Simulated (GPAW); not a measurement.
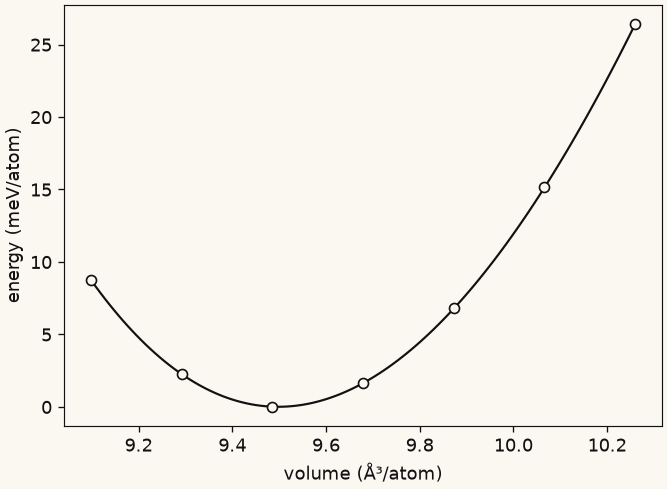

The figure shows the energy against volume for MgB₂, space group P6/mmm (No. 191).

Cell as given: a = 3.085 Å, b = 3.085 Å, c = 3.523 Å, α = 90.00°, β = 90.00°, γ = 120.00°; 3 atoms.

Method: PAW DFT in plane waves, on a grid or in atomic orbitals, no spin polarisation; energies at scaled volumes of the given cell, shape and fractions fixed, counted from the fit's minimum, third-order Birch-Murnaghan fit (GPAW 26.7.0). Level: PBEsol.

```json
{"setting": "k mesh", "value": "10×10×8"}
{"setting": "occupations", "value": "Fermi–Dirac"}
{"setting": "smearing width", "value": "0.05 eV"}
{"setting": "potentials", "value": "PAW data sets made by gpaw setup for the functional"}
{"setting": "wave cutoff", "value": "800 eV"}
{"setting": "program settings", "value": "basis pw"}
```

This calculation gives: equilibrium volume 9.50 Å³/atom and bulk modulus 156 GPa.

Now Mg is replaced by Zr on all its sites, which gives ZrB₂ in the same structure. Predict the effect.

The equilibrium volume rises from 9.50 to 10.05 Å³/atom (+5.8 %) and the bulk modulus rises from 156 to 251 GPa (+61 %).

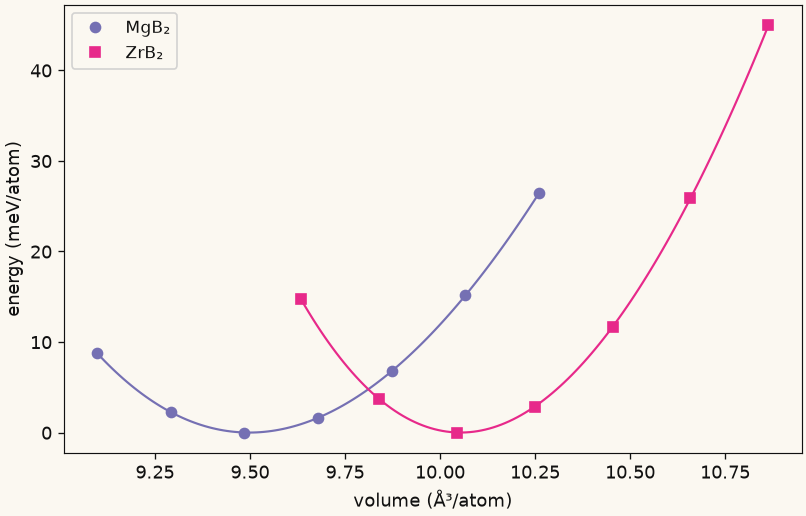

The two results together.

For both, limits of the calculation: the atomic fractions, and in a volume scan the shape, are frozen while scaling, which makes layered, chain and framework solids too stiff.

V0 and the bulk modulus come from third-order Birch–Murnaghan fits.

Of two timed runs behind this (PBEsol equation of state; inputs of 3 atoms), the shorter took 46 s of wall time and the longer 74 s, on 4 MPI ranks of Arm Neoverse V2. The hosts were shared with other jobs, which can slow a run.
